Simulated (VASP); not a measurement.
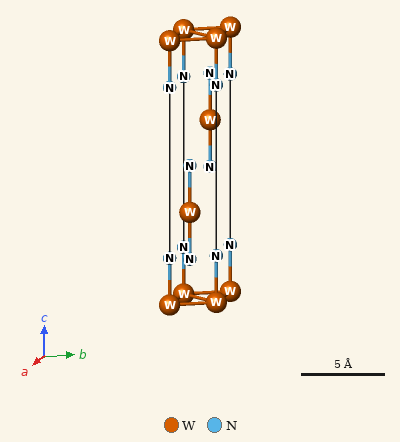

Fig. 1: The structure (ball-and-stick view of the cell 3 times as large as that of the calculation, set on its symmetry axes, seen slightly off an axis).

**Single-point calculation of WN2 (part 1 of 2)**

The run: single-point calculation of WN2 (3 atoms in the cell). Method and program: Kohn-Sham DFT of a periodic cell, LDA, spin-orbit coupling, VASP PAW LDA potentials, recommended, no spin polarisation (VASP 6.6.1).

The structure derives from an entry of the Crystallography Open Database. It belongs to a series of runs on one base structure; here: grid = ENCUT=350 k=6x6x6 EDIFF=0.001 PREC=Accurate LASPH=True LREAL=False SIGMA=0.02.

### INCAR
```
SYSTEM = WN2
PREC = Accurate
ENCUT = 350
EDIFF = 0.001
ISMEAR = 0
SIGMA = 0.02
LREAL = .False.
LASPH = .True.
NELM = 100
ALGO = Normal
ISIF = 2
LWAVE = .False.
LCHARG = .False.
LNONCOLLINEAR = .True.
MAGMOM = 0 0 0 0 0 0 0 0 0
LORBIT = 11
LSORBIT = .True.
GGA_COMPAT = .False.
LMAXMIX = 4
NBANDS = 40
```

### KPOINTS
```
Automatic mesh
0
Gamma
  6 6 6
  0 0 0
```

### POSCAR
```
WN2
1.0
    1.4450000000      0.8342711390      5.4666666667
   -1.4450000000      0.8342711390      5.4666666667
    0.0000000000     -1.6685422780      5.4666666667
W N
1 2
Direct
    0.0000000000      0.0000000000      0.0000000000
    0.8230000000      0.8230000000      0.8230000000
    0.1770000000      0.1770000000      0.1770000000
```

Run on 1 thread of Intel Xeon (Granite Rapids), 64 GiB of memory available, shared host.

Launch command:
```bash
cat potpaw_LDA.64/W_sv/POTCAR potpaw_LDA.64/N/POTCAR > POTCAR
mpirun -np 1 vasp_ncl > vasp.out
```

### OSZICAR
```
N       E                     dE             d eps       ncg     rms          rms(c)
DAV:   1     0.185604964809E+03    0.18560E+03   -0.97870E+03  2624   0.960E+02
DAV:   2    -0.147405387395E+02   -0.20035E+03   -0.18763E+03  3024   0.320E+02
DAV:   3    -0.258857054733E+02   -0.11145E+02   -0.10684E+02  3072   0.768E+01
DAV:   4    -0.260170681940E+02   -0.13136E+00   -0.13014E+00  2848   0.880E+00
DAV:   5    -0.260184328535E+02   -0.13647E-02   -0.13645E-02  3016   0.898E-01    0.126E+01
DAV:   6    -0.270636232569E+02   -0.10452E+01   -0.33464E+00  2880   0.169E+01    0.983E+00
DAV:   7    -0.247374666127E+02    0.23262E+01   -0.40528E+00  2904   0.109E+01    0.368E+00
DAV:   8    -0.245905312257E+02    0.14694E+00   -0.44851E-01  2784   0.476E+00    0.904E-01
DAV:   9    -0.245868774648E+02    0.36538E-02   -0.15288E-02  2856   0.872E-01    0.453E-01
DAV:  10    -0.245859617027E+02    0.91576E-03   -0.71169E-04  1704   0.241E-01
   1 F= -.24585962E+02 E0= -.24585286E+02  d E =-.135183E-02  mag=     0.0000     0.0000     0.0000
```

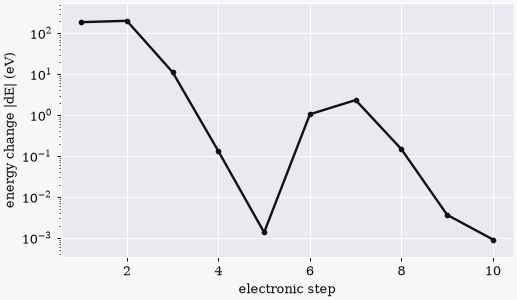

Fig. 2: Convergence of the self-consistent field: energy change |dE| against the electronic step. It takes 10 electronic steps. The density is held fixed in the first few steps, and dE rises again when its update begins.

### Parts of OUTCAR
```
SYSTEM = WN2
   PREC = Accurate
   ENCUT = 350
   EDIFF = 0.001
   ISMEAR = 0
   LREAL = .False.
   LASPH = .True.
   NELM = 100
   ISIF = 2
   LNONCOLLINEAR = .True.
   LORBIT = 11
   LSORBIT = .True.

 Found     32 irreducible k-points:

 Following reciprocal coordinates:
            Coordinates               Weight
  0.000000  0.000000  0.000000      1.000000
  0.166667 -0.000000 -0.000000      6.000000
  0.333333 -0.000000 -0.000000      6.000000
  0.500000  0.000000 -0.000000      3.000000
  0.166667  0.166667 -0.000000      6.000000
  0.333333  0.166667  0.000000     12.000000
   k-points           NKPTS =     32   k-points in BZ     NKDIM =     32   number of bands    NBANDS=     40
   number of dos      NEDOS =    301   number of ions     NIONS =      3
   total plane-waves  NPLWV =  46656
   dimension x,y,z NGX =    36 NGY =   36 NGZ =   36
   dimension x,y,z NGXF=    72 NGYF=   72 NGZF=   72
   ions per type =               1   2
   NGX,Y,Z   is equivalent  to a cutoff of  10.47, 10.47, 10.47 a.u.
   NGXF,Y,Z  is equivalent  to a cutoff of  20.94, 20.94, 20.94 a.u.
 SYSTEM =  WN2
   PREC   = accura    normal or accurate (medium, high low for compatibility)
   ISTART =      0    job   : 0-new  1-cont  2-samecut
   ICHARG =      2    charge: 1-file 2-atom 10-const
   ISPIN  =      1    spin polarized calculation?
   LNONCOLLINEAR =      T non collinear calculations
   LSORBIT =      T    spin-orbit coupling
   LASPH  =      T    aspherical Exc in radial PAW
   ENCUT  =  350.0 eV  25.72 Ry    5.07 a.u.   8.72  8.72  8.72*2*pi/ulx,y,z
   NELM   =    100;   NELMIN=  2; NELMDL= -5     # of ELM steps
   EDIFF  = 0.1E-02   stopping-criterion for ELM
   LREAL  =      F    real-space projection
   EDIFFG = 0.1E-01   stopping-criterion for IOM
   NSW    =      0    number of steps for IOM
   IBRION =     -1    ionic relax: 0-MD 1-quasi-New 2-CG
   NFREE  =      0    steps in history (QN), initial steepest desc. (CG)
   ISIF   =      2    stress and relaxation
   ISYM   =      2    0-nonsym 1-usesym 2-fastsym
   POTIM  = 0.5000    time-step for ionic-motion
   TEBEG  =    0.0;   TEEND  =   0.0 temperature during run
   PSTRESS=    0.0 pullay stress
   NELECT =      24.0000    total number of electrons
   NUPDOWN=      -1.0000    fix difference up-down
   EMIN   =  10.00;   EMAX   =-10.00  energy-range for DOS
   EFERMI =   0.00;   METHOD = LEGACY
   ISMEAR =     0;   SIGMA  =   0.02  broadening in eV -4-tet -1-fermi 0-gaus
   EFERMI_NEDOS =   21; number of points for ismear=-14 and -15
   IALGO  =     38    algorithm
   IMIX   =      4    mixing-type and parameters
     AMIX     =   0.40;   BMIX     =  1.00
     AMIX_MAG =   1.60;   BMIX_MAG =  1.00
  volume/ion in A,a.u.               =      13.18        88.95
  Fermi-wavevector in a.u.,A,eV,Ry     =   1.386103  2.619355 26.140635  1.921282
  Thomas-Fermi vector in A             =   2.510451
   LORBIT       =     11    0 simple, 1 ext, 2 COOP (PROOUT), +10 PAW based schemes
   GGA     = CA    functional components
   LHFCALC =     F    Hartree Fock is set to
   AEXX    =    0.0000 exact exchange contribution
   IVDW    =     0    specifies the selected vdW correction
   LEPSILON=     F    determine dielectric tensor
   LRPA    =     F    only Hartree local field effects (RPA)
 Gauss-broadening in eV      SIGMA  =   0.02
  energy-cutoff  :      350.00
  volume of cell :       39.54
 maximum number of plane-waves:      1222
   NGX = 17   NGY = 17   NGZ = 17

 number of electron      23.9999999 magnetization       0.0000000      0.0000000     -0.0000000

 number of electron      23.9999999 magnetization      -0.0000000      0.0000000     -0.0000000

 number of electron      23.9999999 magnetization       0.0000000      0.0000000      0.0000000

 Free energy of the ion-electron system (eV)
  ---------------------------------------------------
  ext. energy  EPLUGINS =         0.00000000
  ---------------------------------------------------
  free energy    TOTEN  =       -24.58596170 eV

  energy without entropy =      -24.58460987  energy(sigma->0) =      -24.58528579

 E-fermi :   6.0793     XC(G=0): -11.8444     alpha+bet :-11.7343

 val. band max:        6.0728176768   @ k =   0.0000   0.0000   0.0000
 cond. band min:       6.0935876974   @ k =  -0.3333   0.3333   0.1667
 fundamental gap:      0.0207700206
 Fermi energy:         6.0792680754

 k-point     1 :       0.0000    0.0000    0.0000
  band No.  band energies     occupation
      1     -68.0067      1.00000
      2     -68.0067      1.00000
      3     -38.1632      1.00000
      4     -38.1632      1.00000
      5     -29.5693      1.00000
      6     -29.5693      1.00000
      7     -28.9539      1.00000
      8     -28.9539      1.00000
      9     -14.0741      1.00000
     10     -14.0741      1.00000
     11      -2.0208      1.00000
     12      -2.0208      1.00000
     13      -0.2540      1.00000
     14      -0.2540      1.00000
     15       0.6568      1.00000
     16       0.6568      1.00000
     17       0.6706      1.00000
     18       0.6706      1.00000
     19       1.6768      1.00000
     20       1.6768      1.00000
     21       4.9390      1.00000
     22       4.9390      1.00000
     23       5.4050      1.00000
     24       5.4050      1.00000
     25       6.0728      0.67585
     26       6.0728      0.67585
     27       7.9412      0.00000
     28       7.9412      0.00000
     29       8.1025      0.00000
     30       8.1025      0.00000
     31       8.1186      0.00000
     32       8.1186      0.00000
     33       8.2437      0.00000
     34       8.2437      0.00000
     35       8.6019      0.00000
     36       8.6019      0.00000

 k-point     2 :       0.1667   -0.0000   -0.0000
  band No.  band energies     occupation
      1     -67.9921      1.00000
      2     -67.9921      1.00000
      3     -38.2021      1.00000
      4     -38.2021      1.00000
      5     -29.6075      1.00000
      6     -29.6075      1.00000
      7     -29.1000      1.00000
      8     -29.1000      1.00000
      9     -13.6103      1.00000
     10     -13.6103      1.00000
     11      -3.2015      1.00000
     12      -3.2015      1.00000
     13      -0.8136      1.00000
     14      -0.8136      1.00000
     15       0.1157      1.00000
     16       0.1157      1.00000
     17       0.8222      1.00000
     18       0.8222      1.00000
     19       3.9377      1.00000
     20       3.9377      1.00000
     21       4.9726      1.00000
     22       4.9726      1.00000
     23       5.3206      1.00000
     24       5.3206      1.00000
     25       6.6058      0.00000
     26       6.6058      0.00000
     27       6.7537      0.00000
     28       6.7537      0.00000
     29       7.2784      0.00000
     30       7.2784      0.00000
     31       8.1704      0.00000
     32       8.1704      0.00000
     33       8.6678      0.00000
     34       8.6678      0.00000
     35       9.1352      0.00000
     36       9.1352      0.00000

 k-point     3 :       0.3333   -0.0000   -0.0000
  band No.  band energies     occupation
      1     -67.9629      1.00000
      2     -67.9629      1.00000
      3     -38.2820      1.00000
      4     -38.2820      1.00000
      5     -29.7362      1.00000
      6     -29.7362      1.00000
      7     -29.3201      1.00000
      8     -29.3201      1.00000
      9     -12.2999      1.00000
     10     -12.2999      1.00000
     11      -6.3318      1.00000
     12      -6.3318      1.00000
     13      -0.7352      1.00000
     14      -0.7352      1.00000
     15       0.0122      1.00000
     16       0.0122      1.00000
     17       2.1369      1.00000
     18       2.1369      1.00000
     19       3.8167      1.00000
     20       3.8167      1.00000
     21       4.7271      1.00000
     22       4.7271      1.00000
     23       5.8176      1.00000
     24       5.8176      1.00000
     25       6.2358      0.00000
     26       6.2358      0.00000
     27       6.7647      0.00000
     28       6.7647      0.00000
     29       7.6944      0.00000
     30       7.6944      0.00000
     31       8.9707      0.00000
     32       8.9707      0.00000
     33      10.3579      0.00000
     34      10.3579      0.00000
     35      10.8842      0.00000
     36      10.8842      0.00000

 k-point     4 :       0.5000    0.0000   -0.0000
  band No.  band energies     occupation
      1     -67.9484      1.00000
      2     -67.9484      1.00000
      3     -38.3229      1.00000
      4     -38.3229      1.00000
      5     -29.8344      1.00000
      6     -29.8344      1.00000
      7     -29.3869      1.00000
      8     -29.3869      1.00000
      9     -11.0017      1.00000
     10     -11.0017      1.00000
     11      -8.3300      1.00000
     12      -8.3300      1.00000
     13      -1.0985      1.00000
     14      -1.0985      1.00000
     15       1.2197      1.00000
     16       1.2197      1.00000
     17       1.9781      1.00000
     18       1.9781      1.00000
     19       2.3306      1.00000
     20       2.3306      1.00000
     21       4.7657      1.00000
     22       4.7657      1.00000
     23       5.4771      1.00000
     24       5.4771      1.00000
     25       6.9426      0.00000
     26       6.9426      0.00000
     27       7.5634      0.00000
     28       7.5634      0.00000
     29       8.8945      0.00000
     30       8.8945      0.00000
     31      10.6173      0.00000
     32      10.6173      0.00000
     33      11.5571      0.00000
     34      11.5571      0.00000
     35      11.6446      0.00000
     36      11.6446      0.00000
```
